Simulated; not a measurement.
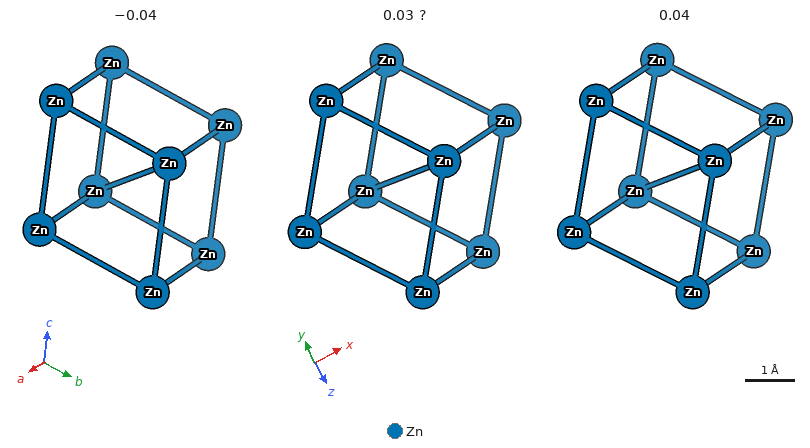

Energy scan for crystalline Zn (Im-3m), in which the cell is strained along x alone, with the atoms kept at their fractional coordinates. x, y and z are the Cartesian axes of the input. The picture is a ball-and-stick view of the cell of the calculation, seen slightly off an axis.

Method: DFT PBE, scalar-relativistic, plane waves, PAW. (plane-wave cutoff 420 eV; k-point mesh 22 × 22 × 22; occupations gaussian; smearing width 0.15 eV; no spin polarisation). Energies (free energies at the smearing named) are counted from the cell as listed in its source, which wasn't relaxed.

```csv
strain,ΔE (meV/atom)
−0.040,1.49
−0.030,0.66
−0.020,0.15
−0.010,−0.07
0.000,0.00
0.010,0.37
0.020,1.08
0.030,?
0.035,2.88
0.040,3.64
```

**One row is withheld. What is its energy?**

A straight line between the two neighbours gives 2.28 meV/atom. A cubic through the four nearest rows (0.010, 0.020, 0.035, 0.040) gives, with Lagrange weights, (−0.0667)(0.37) + (0.3333)(1.08) + (1.0667)(2.88) + (−0.3333)(3.64) = 2.19 meV/atom. The calculation gives 2.20 meV/atom, so the cubic is 0.01 meV/atom too low and the straight line 0.08 meV/atom too high, as the curve bends upwards here.

The whole profile:

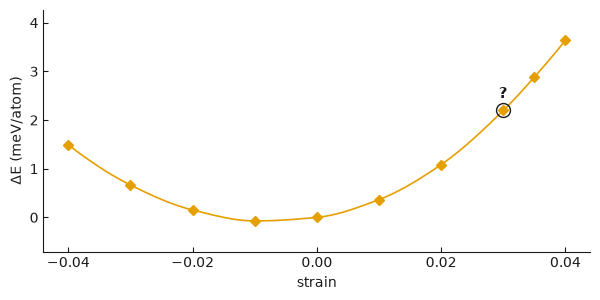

Time and hardware: 9 of the runs behind this (PBE single point) took 3 to 9 s of wall time each (median 7.5 s), on one thread (processor not recorded). The program was a development build.
